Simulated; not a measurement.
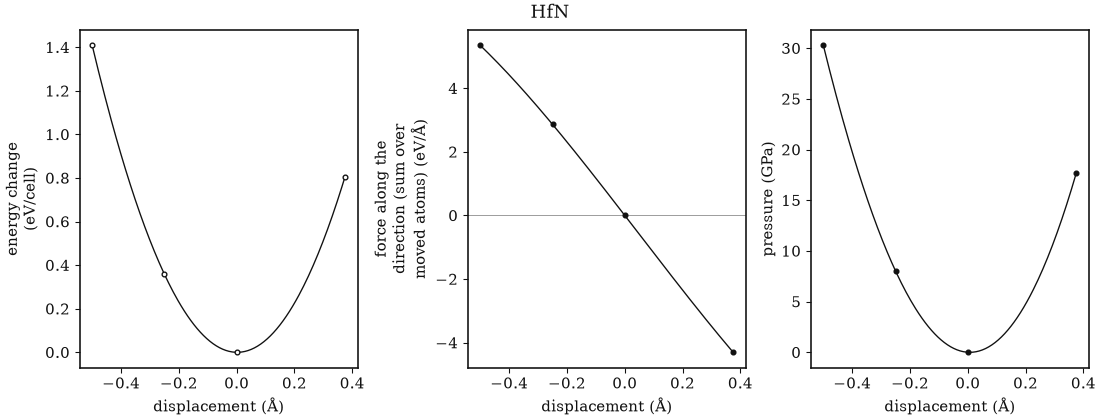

Method: all atoms of one element of a crystal moved along a line, all else fixed, by plane-wave density functional theory with PAW datasets, free energies less that of the undisturbed cell, pressure positive in compression; scalar-relativistic. Level: r2SCAN, no spin polarisation.

```
       setting                                        value
   wave cutoff                                       500 eV
        k mesh                                     22×22×22
   occupations                                     Gaussian
smearing width                                      0.15 eV
       k shift                       (0, 0, 0) (mesh steps)
         start                                      relaxed
 moved element                                           Hf
     direction  (0.7071, 0.7071, 0) (Cartesian unit vector)
```

The given structure:
```yaml
crystal:
  lattice:
    - [0.00000, 2.26270, 2.26270]
    - [2.26270, 0.00000, 2.26270]
    - [2.26270, 2.26270, 0.00000]
  atoms:
    - { symbol: Hf, position: [0.00000, 0.00000, 0.00000] }
    - { symbol: N, position: [0.50000, 0.50000, 0.50000] }
```

Caption: Energy change, force along the direction (sum over moved atoms) and pressure against displacement for HfN, space group Fm-3m (No. 225).

The energy rises on both sides of the starting structure, which is therefore the lowest of these points. The energy change is 1.41 eV/cell at displacement −0.500 Å and 0.81 eV/cell at 0.375 Å; the lowest computed point is at displacement 0.000 Å (0.00 eV/cell). The force along the direction (sum over moved atoms) falls from 5.35 eV/Å at displacement −0.500 Å to −4.30 eV/Å at 0.375 Å, and changes sign near 0.00 Å. The pressure goes from 30.3 GPa at displacement −0.500 Å to 17.7 GPa at 0.375 Å, not monotonically, with a low of 0.0 GPa at 0.000 Å.

Caveats: no spin polarisation, a magnetic state may lie lower.

Cost: 4 of the runs behind this (r2SCAN single point; inputs of 2 atoms) took 22 s to 2.2 min of wall time each, on one thread of Arm Neoverse V1. Launch command: `dft run input.yaml --threads 1 --pin off --max-ram 2560MiB --backend cpu --events-out ev --progress --plain --runs-dir out`. The hosts were shared, and the program was a development build.
